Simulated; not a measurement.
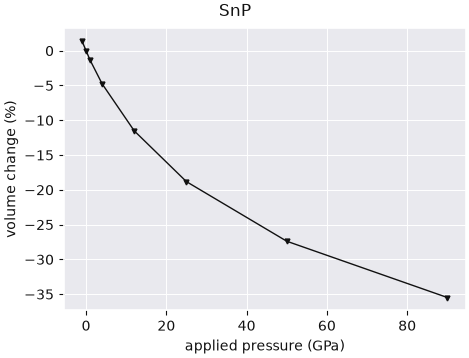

The figure shows the volume change against applied pressure for SnP, space group Fm-3m (No. 225).

Starting cell:
```xyz
2
Lattice="0.0000 2.7956 2.7956 2.7956 0.0000 2.7956 2.7956 2.7956 0.0000" Properties=species:S:1:pos:R:3 pbc="T T T"
Sn    2.7956    2.7956    2.7956
P     0.0000    0.0000    0.0000
```

Computed with an electronic-structure code: volume, enthalpy and cell of a crystal along a series of hydrostatic pressures at zero temperature, keeping its symmetry; changes are against the given cell; the k mesh follows the cell and the gap; plane waves with PAW datasets, Γ-centred k mesh; energies extrapolated to zero smearing. Level: PBE, no spin polarisation.

- wave cutoff: 420 eV
- occupations: Gaussian
- k mesh at zero pressure: 14×14×14
- smearing width at zero pressure: 0.1 eV

From this curve and the settings, what does the calculation give for the change of a and enthalpy change at the same points?

The change of a falls from 0.46 % at applied pressure −1 GPa to −13.59 % at 90 GPa. The enthalpy change rises from −0.14 eV/atom at applied pressure −1 GPa to 9.36 eV/atom at 90 GPa.

```json
{"applied pressure (GPa)": "-1", "change of a (%)": "0.46", "enthalpy change (eV/atom)": "-0.14"}
{"applied pressure (GPa)": "0", "change of a (%)": "0.00", "enthalpy change (eV/atom)": "0.00"}
{"applied pressure (GPa)": "1", "change of a (%)": "-0.45", "enthalpy change (eV/atom)": "0.14"}
{"applied pressure (GPa)": "4", "change of a (%)": "-1.61", "enthalpy change (eV/atom)": "0.53"}
{"applied pressure (GPa)": "12", "change of a (%)": "-4.00", "enthalpy change (eV/atom)": "1.53"}
{"applied pressure (GPa)": "25", "change of a (%)": "-6.71", "enthalpy change (eV/atom)": "3.03"}
{"applied pressure (GPa)": "50", "change of a (%)": "-10.12", "enthalpy change (eV/atom)": "5.64"}
{"applied pressure (GPa)": "90", "change of a (%)": "-13.59", "enthalpy change (eV/atom)": "9.36"}
```

Note: far from the equilibrium volume.

Run times: 8 timed runs behind this (inputs of 2 atoms) needed 15 to 20 s of wall time each (median 17 s), on one thread (processor not recorded). Of these: PBE cell relaxation, 19 s. The program was a development build.
